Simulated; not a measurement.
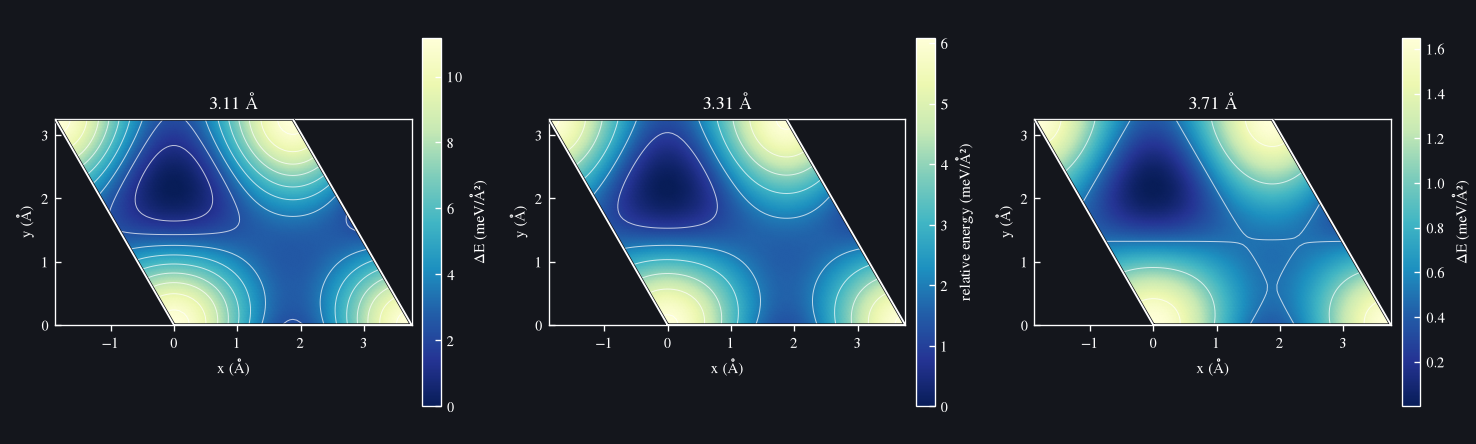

Three maps of one series, each from its own lowest grid point and on its own colour scale; the layer distance changes from map to map. A bilayer of two ZrSe₂ sheets (1T type) (6 atoms in the cell). The upper layer of a bilayer is slid over the lower one; relaxed at each slide: nothing; the origin of the map has Se4 above Se3. Places are given modulo a cell vector. The map is drawn in real space over the plane of the slide. Grid: 6 × 6 points. Energies: meV/Å², counted from the lowest grid point. At a held distance the lowest stacking need not be the one that binds best once the distance relaxes. The calculation used DFT PBE+D3(BJ), scalar-relativistic, plane waves, PAW. Settings: cutoff 420 eV, k-mesh 9×9×1, gaussian smearing 0.05 eV, no spin polarisation.

Drawn: a smooth colour map with a few white contour lines, the outline of one cell of the plane. Between grid points the surface is interpolated.

The span runs from the lowest to the highest grid point.

| layer distance | lowest grid point | span (meV/Å²) |
| --- | --- | --- |
| 3.11 Å | Se above Se of a deeper plane, the Zr behind them above Zr | 11.2 |
| 3.31 Å | Se above Se of a deeper plane, the Zr behind them above Zr | 6.1 |
| 3.71 Å | Se above Se of a deeper plane, the Zr behind them above Zr | 1.7 |

### One more map of the series was computed, for the layer distance 3.56 Å. What do you expect for it?

A straight line of ln(span) against the layer distance through the 3 maps has the slope −3.2 per Å (a decay length of 0.31 Å) and gives 2.68 meV/Å² at 3.56 Å. The computed span is 2.74 meV/Å², above the fit by 2 %. The lowest grid point is Se above Se of a deeper plane, the Zr behind them above Zr, as for 3.11 Å, 3.31 Å and 3.71 Å.

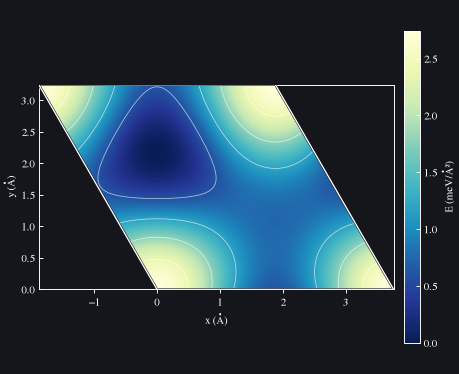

The map for 3.56 Å.

PAW datasets: the set soft_1.

Run times: 4 timed runs behind this (inputs of 6 atoms) needed 2.5 to 9.3 min of wall time each, on 1 to 2 threads of various Arm Neoverse and Intel Xeon processors. Launch command of the longest: `dft run input.yaml --threads 1 --pin off --max-ram 3072MiB --backend cpu --events-out ev --progress --plain --runs-dir out`. The hosts were shared, so the times are rough. The program was a development build.
